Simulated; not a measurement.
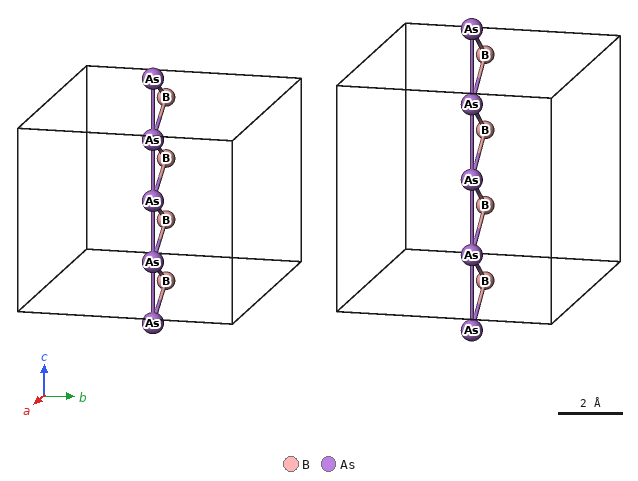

Two geometries of a wire of composition BAs, drawn at one scale. One is the start of a relaxation, the other its converged end. A ball-and-stick model of the 3 repeat of the cell, with the vacuum cut short, seen slightly off an axis.

Computed with DFT PBE, scalar-relativistic, plane waves, PAW. Settings: plane-wave cutoff 420 eV; k-point mesh 1 × 1 × 32; occupations gaussian; smearing width 0.05 eV; collinear spin; cell relaxed at fixed a, b, alpha, beta, gamma; force threshold 0.01 eV/Å; at most 45 steps.

Which of the two is the end point?

Answer. The right one is the relaxed one. Case: strip chain of atoms. The energy falls by 1.629 eV per cell of the calculation in 11 accepted moves (14 points after the start). Largest force component: 3.7 eV/Å at the start, 0.00024 eV/Å at the end. The line search rejected the trial step at point 8 of the run, counted from 0. The SCF was repeated twice at an unchanged geometry on a basis and grid sized afresh for the cell, which shifted the energy by 25.0 meV per cell of the calculation at most. The largest moves relative to the structure's centre, 0.018 Å, are those of B and As atoms. By element the largest moves are B 0.018 Å, As 0.018 Å. Along the periodic axis the drawn cell goes c 5.959 → 7.344 Å (+23.2 %). Among the contacts that change: B–B 1.986 → 2.448 Å, As–As 1.986 → 2.448 Å, As–B 1.957 → 2.113 Å. Bond angles that change, for instance: As–B–As 61.0° → 70.8°, B–As–B 61.0° → 70.8°, B–As–As 120.5° → 125.4°. The program noted that the starting moments weren't kept. The run may lie on a higher electronic state than the lowest, so the end point isn't shown to be the ground-state structure.

Limits of the set-up: the k-point mesh may be coarse for a cell with partly filled bands.

The PBE cell relaxation behind this (2 atoms in its input) needed 1.9 min (wall time) on 2 threads of Arm Neoverse V2, with a peak memory of 0.49 GiB. Launch command: `dft run input.yaml --threads 2 --pin off --max-ram 5120MiB --backend cpu --events-out ev --progress --plain --runs-dir out`. The host was shared, so the time is rough. The program was a development build.
